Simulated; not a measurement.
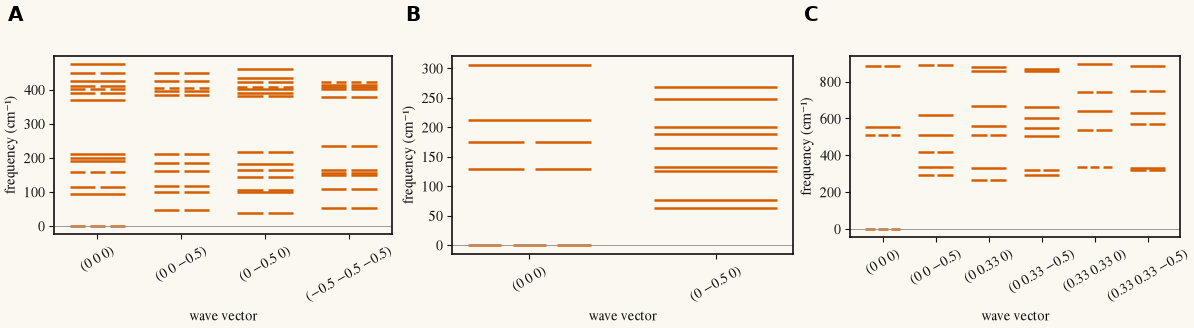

Each panel shows the phonon frequencies at several wave vectors (in fractions of the reciprocal vectors of the given cell) for one of these solids: P, I-42d (No. 122), 25.0 Å³/atom; SnSeS, P3m1 (No. 156), 28.9 Å³/atom; TiB₂, P6/mmm (No. 191), 8.6 Å³/atom.

Calculation: harmonic phonon frequencies at the irreducible points of a q mesh with atoms at rest in the given cell, q in fractions of the reciprocal cell vectors, no long-range term at q = 0, imaginary frequencies are negative, the first points where there are many; plane waves with PAW datasets. Level: PBE, no spin polarisation.

**Match the panels to the solids.**

A is P (modes from 0.0 to 475.6 cm⁻¹); B is SnSeS (modes from 0.0 to 305.9 cm⁻¹); C is TiB₂ (modes from 0.0 to 895.1 cm⁻¹).

For SnSeS, limits of the calculation: response not fully shown to be converged on the k mesh; vibrations at or below zero.

For TiB₂, limits of the calculation: metal sensitive to the k mesh.

Cost: 3 timed runs behind this (PBE phonon) took 4.5 to 16 min of wall time each, on 1 to 4 threads of Intel Xeon 6975P-C (Granite Rapids) or Intel Xeon at 2.7 GHz. The hosts were shared with other jobs. The program was a development build.
